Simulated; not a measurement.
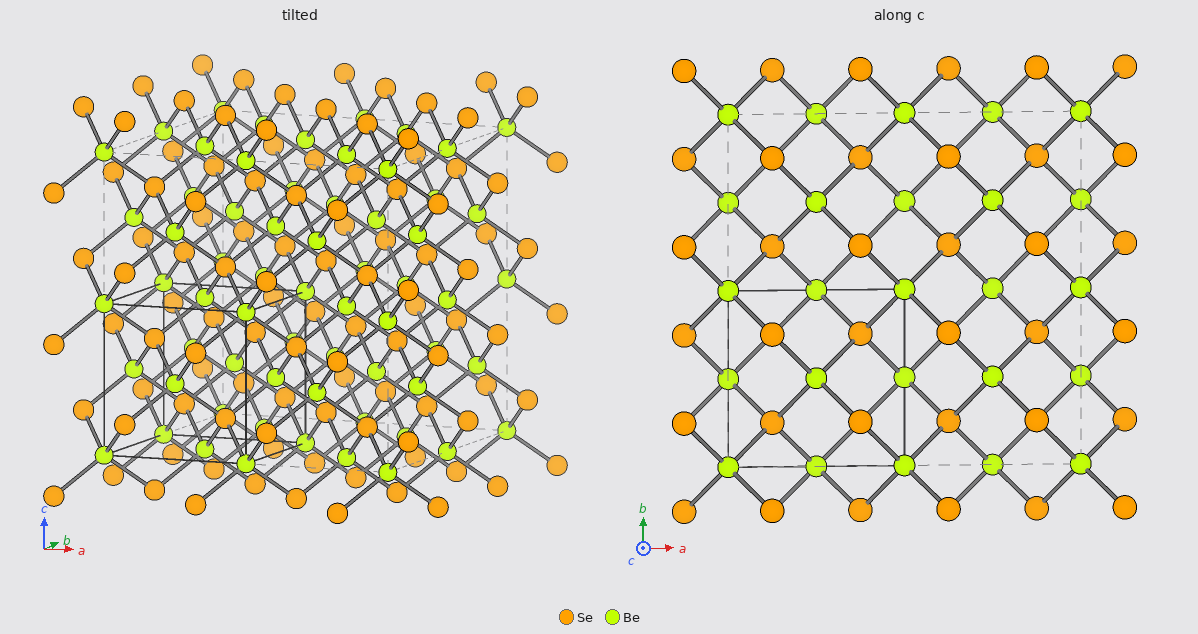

The image is a ball-and-stick drawing of a crystal, viewed slightly off an axis and along the c axis. The picture spans 2×2×2 cells, one drawn cell (a repeat of the simulation cell) being drawn with solid lines. Some atoms of the next cells are drawn as well.

Summary of the structure:

Its composition is BeSe. Strictly the space group is Imm2 (No. 44, within 0.01 Å). It is a distorted form of a face-centred cubic structure, space group F-43m (No. 216) within 0.25 Å: zinc blende (sphalerite type). Counting shared atoms by their share gives 4 Be, 4 Se, or 8 atoms. Se bonds to four Be in a tetrahedral arrangement. Each Be atom has four Se in a tetrahedral arrangement around it. The bonds build a three-dimensional framework.

Its origin is a structure as deposited in the Crystallography Open Database. The cell was then strained or its atoms displaced on purpose. The program was used for an electronic-structure calculation on it.

At this level of theory the run's own cell isn't at rest (compressed, at 5 GPa), so its distances can differ from those at equilibrium, the more so the softer the solid.

Run time: the run behind this (2 atoms in its input) took 42 s on one thread of Arm Neoverse V1, with a peak memory of 0.39 GiB. The command was `dft run input.yaml --threads 1 --pin off --max-ram 2048MiB --backend cpu --events-out ev --progress --plain --runs-dir out`. The host was shared, and the program was a development build.
